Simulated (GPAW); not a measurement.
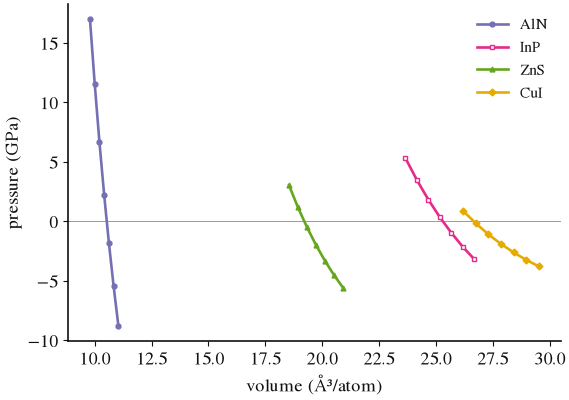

How it was computed, with GPAW 26.7.0: PAW DFT in plane waves, on a grid or in atomic orbitals, no spin polarisation; energies at scaled volumes of the given cell, shape and fractions fixed, counted from the fit's minimum, third-order Birch-Murnaghan fit. Level: PBEsol.

occupations Fermi–Dirac; smearing width 0.05 eV; potentials PAW data sets made by gpaw setup for the functional.

Pressure against volume, with one curve for each compound, for AlN, CuI, InP and ZnS (all in space group F-43m (No. 216)).

Settings that differ: AlN: wave cutoff 800 eV, k mesh 10×10×10; InP: wave cutoff 600 eV, k mesh 6×6×6; ZnS: wave cutoff 600 eV, k mesh 9×9×9; CuI: wave cutoff 600 eV, k mesh 6×6×6.

The fitted equilibrium volumes, smallest first, are AlN 10.564, ZnS 19.223, InP 25.317, CuI 26.687 Å³/atom. The fitted bulk moduli, smallest first, are CuI 48.1, InP 67.6, ZnS 79.0, AlN 200.3 GPa. For AlN, the pressure falls from 17.00 GPa at volume 9.79 Å³/atom to −8.79 GPa at 11.04 Å³/atom, and changes sign near 10.53 Å³/atom. For InP, the pressure falls from 5.32 GPa at volume 23.66 Å³/atom to −3.17 GPa at 26.68 Å³/atom, and changes sign near 25.30 Å³/atom. For ZnS, the pressure falls from 3.02 GPa at volume 18.54 Å³/atom to −5.57 GPa at 20.91 Å³/atom, and changes sign near 19.21 Å³/atom.

Run times: 4 timed runs behind this (PBEsol equation of state; inputs of 2 atoms) took 33 to 63 s of wall time each, on one thread of various AMD EPYC, Arm Neoverse and Intel Xeon processors. The hosts were shared with other jobs.
